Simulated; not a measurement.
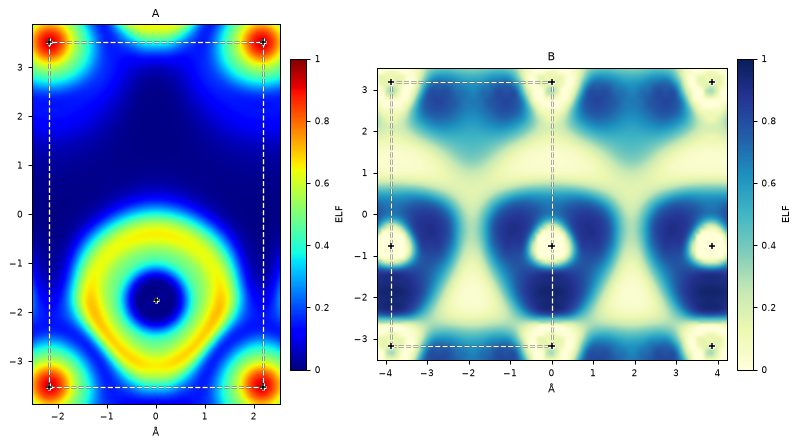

The electron localisation function of 2 systems, each on a plane through atoms (crosses mark nuclei in the plane).

All numbers below come from DFT, HSE06, plane waves, PAW.

System 1: CdTe, the (010) plane of the conventional cell. Space group I-4m2; started from the measured structure prototype, which need not be the ambient phase; changed on purpose from its base cell (epitaxial xy strain -5.8%); computed pressure about 2 GPa in this cell.

```xyz
4
Lattice="3.0887 3.0887 0.0000 -3.0887 3.0887 0.0000 0.0000 0.0000 7.0462" Properties=species:S:1:pos:R:3 pbc="T T T"
Cd    0.0000    0.0000    0.0000
Cd    0.0000    3.0887    3.5231
Te    1.5443    1.5443    1.7615
Te   -1.5443    1.5443    5.2846
```

System 2: AlP, the (010) plane of the conventional cell. Space group Cmc2₁; a cell that goes back to a database of computed crystals (as listed there, or changed since), not necessarily the ambient phase; started from the database structure prototype, which need not be the ambient phase; changed on purpose from its base cell (uniaxial y strain +5.4%); computed pressure about −4 GPa in this cell.

```
Al P
1.0
     3.86663    0.00000    0.00000
     0.00000    7.06152    0.00000
     0.00000    0.00000    6.35185
Al P
4 4
Direct
  0.00000 0.33216 0.99842
  0.50000 0.83216 0.99842
  0.50000 0.16784 0.49842
  0.00000 0.66784 0.49842
  0.00000 0.33915 0.37658
  0.50000 0.83915 0.37658
  0.50000 0.16085 0.87658
  0.00000 0.66085 0.87658
```

Question: Which map belongs to which system?

Answer: Panel A is system 1, CdTe: the plane holds Cd and Te. Cd–Te (2.81 Å): the ELF is about 0.50 at the midpoint. Panel B is system 2, AlP: the plane holds Al and P. Al–P (2.40 Å): the ELF peaks at about 0.95 between the atoms (a shared electron pair).

Cost: of two timed runs behind this (HSE06 single point; inputs of 2 to 4 atoms), the shorter needed 13 s of wall time and the longer 63 s, on 4 threads of Arm Neoverse V1 or Intel Xeon 6975P-C (Granite Rapids). Launch command: `dft run input.yaml --threads 4 --pin off --max-ram 4608MiB --backend cpu --events-out ev --progress --plain --runs-dir out`. The hosts were shared with other jobs. The program was a development build.
